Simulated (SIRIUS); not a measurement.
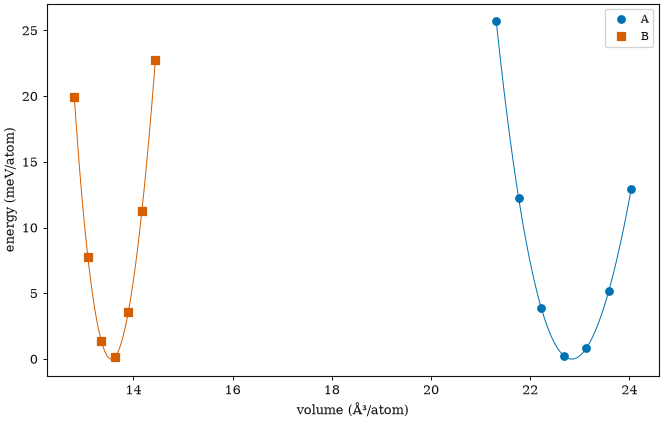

The figure compares two calculations of the energy against volume, each curve from its own zero. The first is for AlAs, space group F-43m (No. 216).

The cell holds 2 atoms.

Method: plane-wave DFT, no spin polarisation; energies at scaled volumes of the given cell, shape and fractions fixed, counted from the fit's minimum, third-order Birch-Murnaghan fit (SIRIUS 7.12.0). Level: PBEsol.

k mesh 8×8×8; occupations Fermi–Dirac; smearing width 0.05 eV; potentials dojo sr pbesol 0.4.1 standard; wave cutoff 1152 eV; density cutoff 4606 eV.

In the second, Al is replaced by B on all its sites, which gives BAs in the same structure.

**Which of A and B is the second calculation, and what did the change do?**

B. The equilibrium volume falls from 22.84 to 13.56 Å³/atom (−41 %) and the bulk modulus rises from 72.0 to 140.2 GPa (+95 %).

V0 and the bulk modulus come from third-order Birch–Murnaghan fits.

Timing: of two timed runs behind this (PBEsol equation of state; inputs of 2 atoms), the shorter took 2.7 min of wall time and the longer 4.6 min, on one thread of Arm Neoverse V1 or Intel Xeon 6975P-C (Granite Rapids). The hosts were shared with other jobs.
